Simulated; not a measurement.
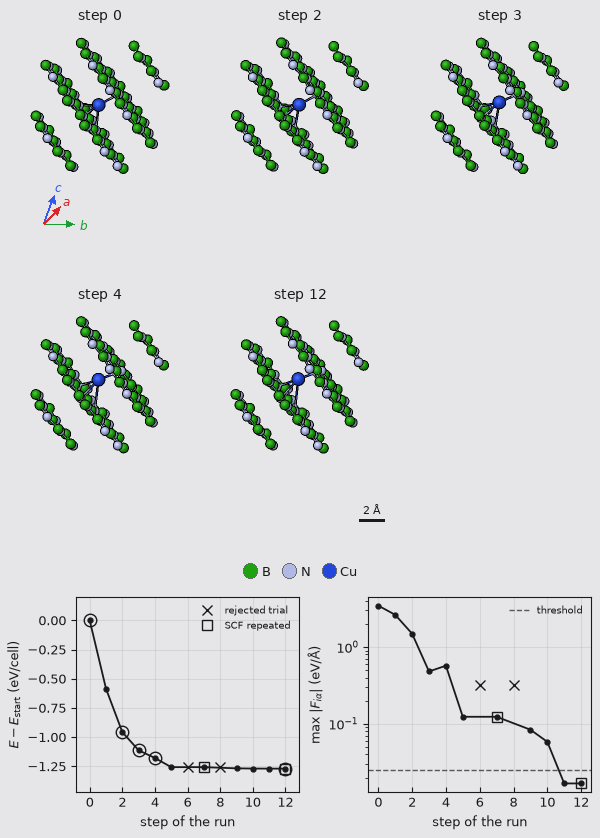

Frames of a relaxation of a defect cell of composition CuB₃₂N₃₂ (coarse preliminary run), marked on the history of the run. Style: ball-and-stick. Shown: the atoms within 5.8 Å of the atom that moves most (axes of the cell of the calculation, reduced to other axes (origin shifted)), from a free direction. Lengths and directions refer to the drawn axes.

Case: Cu interstitial, charge +0, atoms relaxed at the host's cell.

The calculation used an electronic-structure code, DFT PBE+D3(BJ), scalar-relativistic, plane waves, PAW. Set-up: plane-wave cutoff 420 eV; k-point mesh 1 × 1 × 1; occupations gaussian; smearing width 0.01 eV; collinear spin; atoms relaxed in a fixed cell; force threshold 0.025 eV/Å; at most 45 steps.

What happens along the run?

Answer. The atom that moves furthest is the Cu atom (0.46 Å along [1 −1 1]). Largest moves by element: Cu 0.46 Å, N 0.32 Å, B 0.24 Å. The cell doesn't change. Among the contacts that change: Cu–N 2.176 → 2.764 Å, B–Cu 2.022 → 2.539 Å, Cu–N 2.084 → 2.451 Å, Cu–N 1.886 → 2.194 Å. Among the angles between lasting bonds that change: B–N–Cu 135.8° → 116.6°, B–N–Cu 130.5° → 112.5°, B–N–Cu 91.3° → 76.5°. The energy falls by 1.269 eV per cell of the calculation in 8 accepted moves (12 points after the start). Largest force component: 3.5 eV/Å at the start, 0.017 eV/Å at the end. The line search rejected the trial steps at points 6, 8 of the run, counted from 0. 2 steps only repeated the SCF at the same geometry. From step 0 to 2: B and N atoms move most (0.19 Å), energy −0.957 eV per cell of the calculation. From step 2 to 3: the Cu atom moves most (0.20 Å), energy −0.156 eV per cell of the calculation. From step 3 to 4: the Cu atom moves most (0.20 Å), energy −66.0 meV per cell of the calculation. From step 4 to 12: a B atom moves most (0.07 Å), energy −91.0 meV per cell of the calculation.

Cost: the PBE+D3(BJ) relaxation behind this (65 atoms in its input) needed 46 s on 4 threads of Intel Xeon 6975P-C (Granite Rapids), with a peak memory of 1.1 GiB. Command: `dft run input.yaml --threads 4 --pin off --max-ram 10240MiB --backend cpu --events-out ev --progress --plain --runs-dir out`. The machine was shared with other jobs. The program was a development build.
